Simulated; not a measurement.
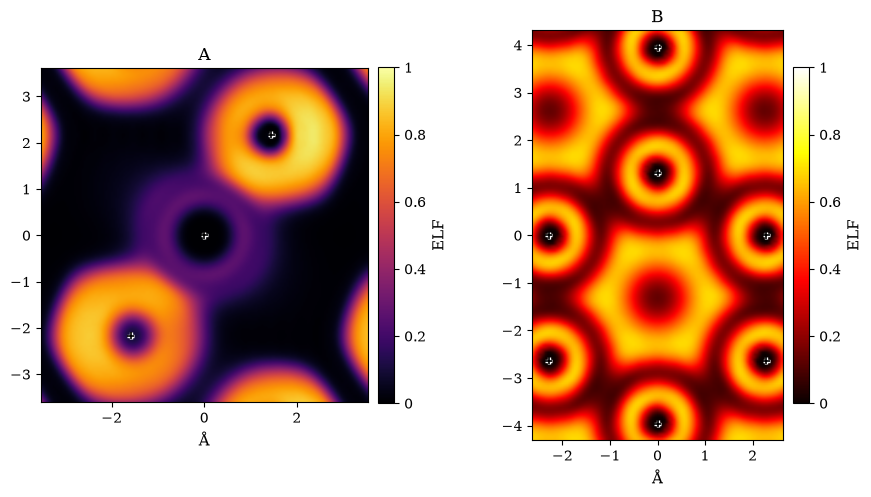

The electron localisation function of 2 systems, each on a plane through atoms (crosses mark nuclei in the plane).

Method: Kohn-Sham DFT of a periodic cell, r2SCAN, built-in PAW.

System 1: Ti, the (001) plane of the conventional cell. Space group P6/mmm; a cell that goes back to a database of computed crystals (as listed there, or changed since), not necessarily the ambient phase.

```
Ti
1.0
     4.56737    0.00000    0.00000
    -2.28369    3.95546    0.00000
     0.00000    0.00000    2.82624
Ti
3
Cartesian
  2.2837 1.3185 1.4131
  0.0000 2.6370 1.4131
  0.0000 0.0000 0.0000
```

System 2: SnSeS, the (110) plane of the conventional cell. Space group P3m1; a cell that goes back to a database of computed crystals (as listed there, or changed since), not necessarily the ambient phase.

Question: Which map belongs to which system?

Answer: Panel A is system 2, SnSeS: the plane holds Sn, Se and S. Sn–S (2.61 Å): the ELF peaks at about 0.90 in the valence shell of S, 0.8 Å from its nucleus, and is about 0.60 at the midpoint. Panel B is system 1, Ti: the plane holds Ti. Ti–Ti (2.64 Å): the ELF is about 0.10 at the midpoint (no shared electron pair shows on this line).

Wall time of the runs with 3 atoms in the input: r2SCAN band structure, 8.4 s on one thread of Intel Xeon at 2.3 GHz; r2SCAN single point, 11 s on 2 threads of AMD EPYC 7R43 (Zen 3). The times give a sense of scale, and aren't a controlled comparison. The hosts were shared, and the program was a development build.
